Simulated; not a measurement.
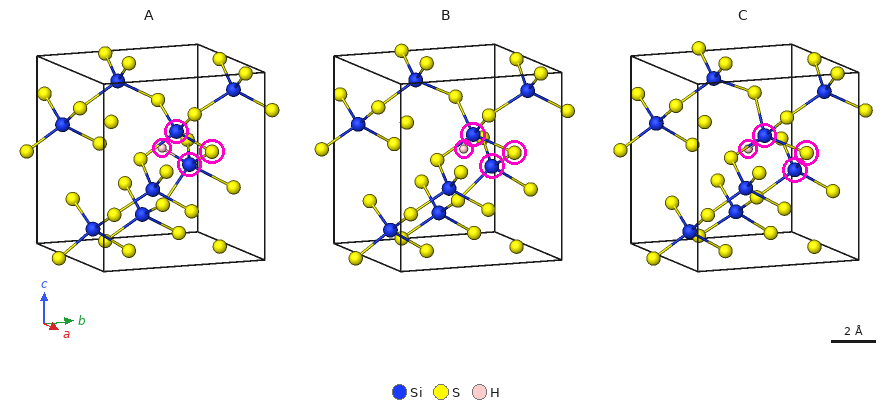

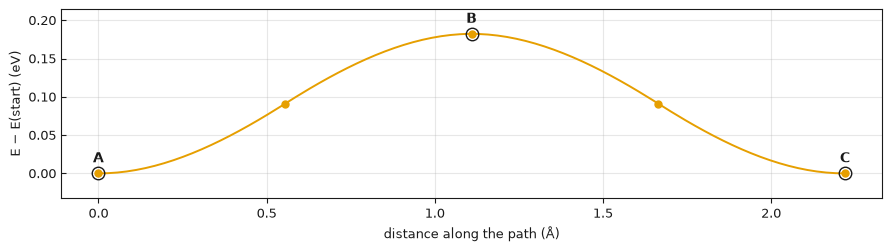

NEB run on a defect cell of composition Si8HS16 (cell charge −1) (25 atoms in the cell). Images are numbered from 0 (start) to 4 (end). Frames A to C are images 0, 2, 4. Style: ball-and-stick. Shown: the simulation cell (origin moved), slightly off an axis. The atoms that move most are ringed. Bonds to atoms that aren't drawn are left out.

The calculation used an electronic-structure code, DFT PBE, scalar-relativistic, plane waves, PAW. Run with plane-wave cutoff 420 eV; k-point mesh 2 × 2 × 2; Gaussian smearing 0.02 eV; 3 movable images; climbing image.

### Describe the mechanism and the energy profile.

The two ends have the same energy, and the highest point, image 2, lies 0.182 eV above the start. The H atom travels furthest, 0.95 Å from end to end, roughly along [1 −1 0], on a path that bends up to 0.42 Å away from the straight line. It doesn't move alone: Si (0.60 Å), Si (0.60 Å) move with it. Breaking: H–Si (1.50 → 2.72 Å). Forming: H–Si (2.72 → 1.50 Å). The band converged in 7 iterations, with a climbing image at the top.

Limits of the set-up: the periodic images lie only 8.0 Å apart, so the values are limited by the cell's size; the cell is charged, on a uniform background, and energies carry no finite-size correction.

Timing: the PBE path search behind this (25 atoms in its input) took 2.2 min of wall time on 4 threads of Intel Xeon Platinum 8259CL (Skylake/Cascade Lake), with a peak memory of 1.7 GiB. Launch command: `dft run input.yaml --threads 4 --pin off --max-ram 8192MiB --backend cpu --events-out ev --progress --plain --runs-dir out`. The host was shared, so the time is rough. The program was a development build.
